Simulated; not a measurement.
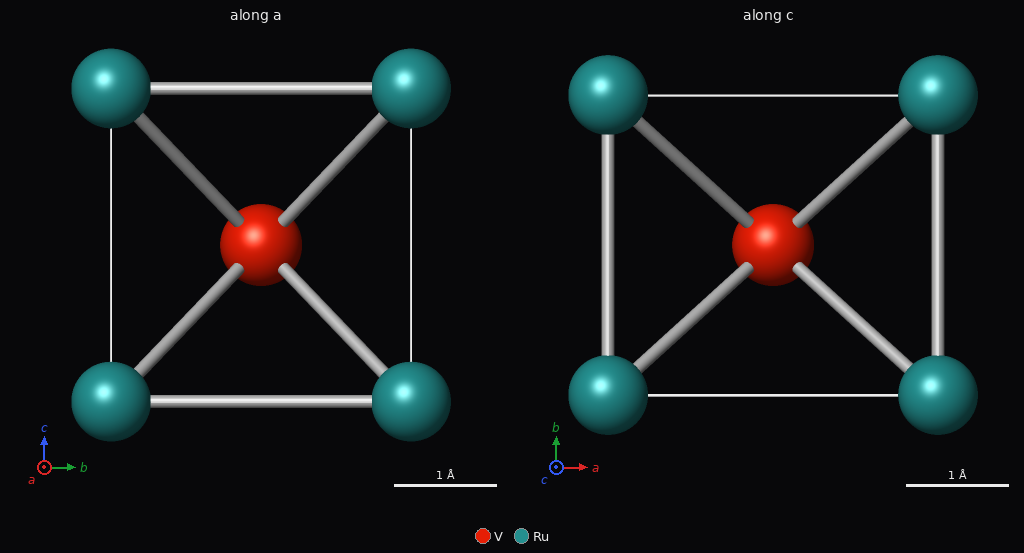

Structure drawing (ball-and-stick), viewed along the a axis and along the c axis. The simulation cell is outlined; an atom on or near a face, edge or corner is repeated at each equivalent position.

Input for the calculation:
```yaml
crystal:
  lattice:
    - [3.256, 0.0, 0.0]
    - [0.0, 2.96, 0.0]
    - [0.0, 0.0, 3.09]
  atoms:
    - { symbol: V, position: [0.5, 0.5, 0.5] }
    - { symbol: Ru, position: [0.0, 0.0, 0.0] }
basis:
  ecutwfc: 420
kpoints:
  mp_grid: { grid: [16, 16, 16] }
hamiltonian:
  xc: pbesol
scf:
  occupations: { method: gaussian, width: 0.15 }
output:
  forces: true
  stress: true
  eigenvalues: true
```
Run as:
```sh
dft run input.yaml --threads 1 --pin off --max-ram 1228MiB --backend cpu --events-out ev --progress --plain --runs-dir out
```

Results below were computed with DFT PBEsol, scalar-relativistic, plane waves, PAW; the settings were plane waves up to 420 eV, a 16×16×16 k-point grid, Gaussian smearing of 0.15 eV, no spin polarisation.

> What does the calculation say: metal or gapped?

No gap: in this calculation bands cross the Fermi level.

> Which way would the volume go on relaxing?

The computed pressure is -25.6 GPa (stretched: it would shrink). The stress isn't hydrostatic: its largest component is 27.3 GPa in size.

The initial geometry was a structure as deposited in the Crystallography Open Database. The cell was then strained or its atoms displaced on purpose. The program was used for an electronic-structure calculation on it.

At this level of theory the cell isn't at rest (stretched, at -26 GPa), so its distances can differ from those at equilibrium, the more so the softer the solid.

The PBEsol single point behind this (2 atoms in its input) took 9.3 s of wall time on one thread (processor not recorded). The program was a development build.
